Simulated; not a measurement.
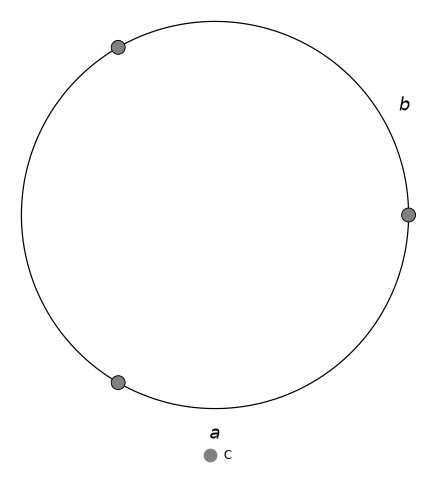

For C, the geometry relaxed with the program, DFT r2SCAN, scalar-relativistic, plane waves, PAW: directions from one carbon atom at (2/3, 1/3, 1/4) to its bonded neighbours, in stereographic projection down c (filled: above the plane of the page or in it, open: below). The drawing is computed from the coordinates (standard cell, symmetry found to 0.002 Å).

Neighbours are counted up to 1.76 Å for C.

```yaml
crystal:
  lattice:
    - [2.45587, 0.00000, 0.00000]
    - [-1.22793, 2.12684, 0.00000]
    - [0.00000, 0.00000, 29.67016]
  atoms:
    - { symbol: C, position: [0.66667, 0.33333, 0.63121] }
    - { symbol: C, position: [0.66667, 0.33333, 0.13121] }
    - { symbol: C, position: [0.66667, 0.33333, 0.36879] }
    - { symbol: C, position: [0.66667, 0.33333, 0.86879] }
    - { symbol: C, position: [0.00000, 0.00000, 0.25000] }
    - { symbol: C, position: [0.33333, 0.66667, 0.86879] }
    - { symbol: C, position: [0.00000, 0.00000, 0.75000] }
    - { symbol: C, position: [0.66667, 0.33333, 0.25000] }
    - { symbol: C, position: [0.33333, 0.66667, 0.36879] }
    - { symbol: C, position: [0.33333, 0.66667, 0.75000] }
    - { symbol: C, position: [0.33333, 0.66667, 0.13121] }
    - { symbol: C, position: [0.33333, 0.66667, 0.63121] }
```

**How many neighbours are there, and at what angles?**

3: 3 C at 1.42 Å. Angles between bonds: 120° (3×).

**What is the site's symmetry in the crystal?**

Point group -6m2 (D3h), order 12: one −6 axis, three twofold axes, four mirror planes. In P6₃/mmc, No. 194 this is Wyckoff position 2d.

Run time: the r2SCAN cell relaxation behind this (12 atoms in its input) needed 11 min (wall time) on one thread (processor not recorded). The program was a development build.
